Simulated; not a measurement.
Consider this structure.

```
CELL_PARAMETERS angstrom
3.79657 0.00000 0.00000
0.00000 3.79657 0.00000
0.00000 0.00000 9.66223
ATOMIC_POSITIONS crystal
Ti 0.00000 0.00000 0.00000
Ti 0.00000 0.50000 0.25000
O 0.00000 0.50000 0.45612
O 0.00000 0.00000 0.20612
O 0.00000 0.50000 0.04388
O 0.50000 0.50000 0.29388
Ti 0.50000 0.50000 0.50000
Ti 0.50000 0.00000 0.75000
O 0.50000 0.00000 0.95612
O 0.50000 0.50000 0.70612
O 0.50000 0.00000 0.54388
O 0.00000 0.00000 0.79388
```

Question: Summarise the structure in words.

Answer: The solid is TiO2. Space group: I4_1/amd (No. 141). Lattice: body-centred tetragonal. Type of structure: anatase. The cell comprises 4 formula units: 4 Ti, 8 O. Ti bonds to six O at 1.95 to 1.99 Å. O is linked to three Ti at 1.95 to 1.99 Å. Some metal-metal contacts may not be counted. The bonds build a three-dimensional framework.

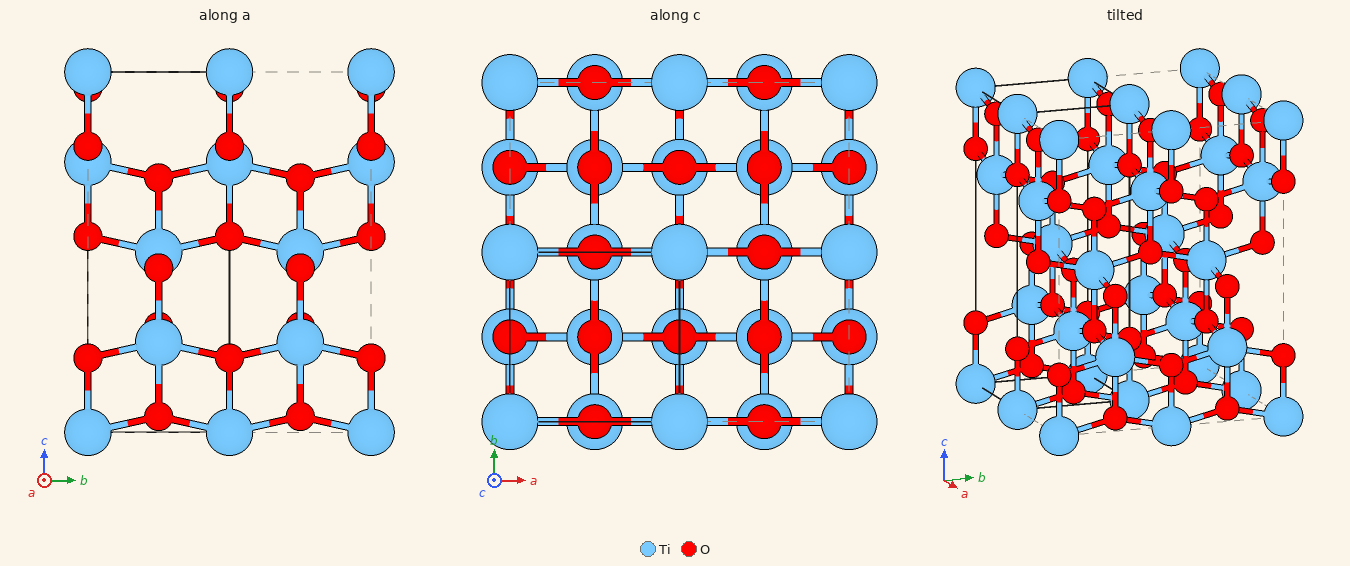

Ball-and-stick drawing of the structure, looking along the a axis, along the c axis and slightly off an axis. One conventional unit cell is drawn solid; the view covers 2×2×1 cells. Colours: titanium blue, oxygen red.

Its origin is a structure listed in the Materials Project. Earlier steps of the study, as a rule a relaxation of our own, may have changed the cell and positions, so they can lie some per cent off the listed ones. It was run through an electronic-structure code as a DFT input.

A run of the r2SCAN+U single point behind this (12 atoms in its input) took 79 s of wall time on one thread of Intel Xeon at 2.5 GHz (Skylake/Cascade Lake), with a peak memory of 1.1 GiB. Command: `dft run input.yaml --threads 1 --pin off --max-ram 2560MiB --backend cpu --events-out ev --progress --plain --runs-dir out`. The host was shared, and the program was a development build.
